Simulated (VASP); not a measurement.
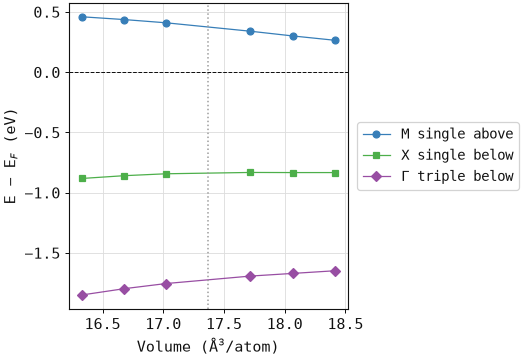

Levels at named k points against volume, from the Fermi level of each run. Each is named by its point, its degeneracy (spin aside) and its side of the Fermi level at the middle volume, where it is the nearest level on that side. One run is left out (dotted line).

System: CsCl-type ZrOs, space group Pm-3m (No. 221), 2 atoms in the cell. The cell is scaled at fixed shape and fractional positions; at the middle volume, cubic a = 3.263 Å. VASP 6.6.1; PBE, VASP PAW PBE potentials, release 64 (Os, Zr_sv), no spin polarisation, no spin-orbit coupling, 8×8×8 k mesh, 520 eV cutoff, Fermi-Dirac smearing of 0.05 eV.

```csv
volume,M single above (eV),X single below (eV),Γ triple below (eV)
16.33 Å³/atom,0.46,−0.88,−1.85
16.68 Å³/atom,0.44,−0.86,−1.80
17.02 Å³/atom,0.41,−0.84,−1.75
17.72 Å³/atom,0.34,−0.83,−1.69
18.07 Å³/atom,0.30,−0.83,−1.67
18.41 Å³/atom,0.27,−0.83,−1.65
```

Q: Estimate the levels at 17.37 Å³/atom.

A: Fits against the logarithm of the volume give +0.37 eV for M single above, −0.85 eV for X single below and −1.72 eV for Γ triple below. The run gives +0.38, −0.83 and −1.72 eV; the largest miss is 0.01 eV.

Q: Does any of these levels cross the Fermi level?

A: No: each stays on its side over the whole range; the nearest approach is 0.27 eV.

Spin-orbit coupling is left out, which matters for Os. The Fermi level is that of this mesh and smearing. The pressure runs from 19 to −8 GPa along the series.

Wall times with 2 atoms in the input: PBE single point, 26 s; PBE equation of state (6 runs), 24 to 37 s each. They ran on one MPI rank of AMD EPYC 7R43 (Zen 3). Launch command: `mpirun -np 1 vasp_std > vasp.out`. The times give a sense of scale, and aren't a controlled comparison. The hosts were shared, so the times are rough.
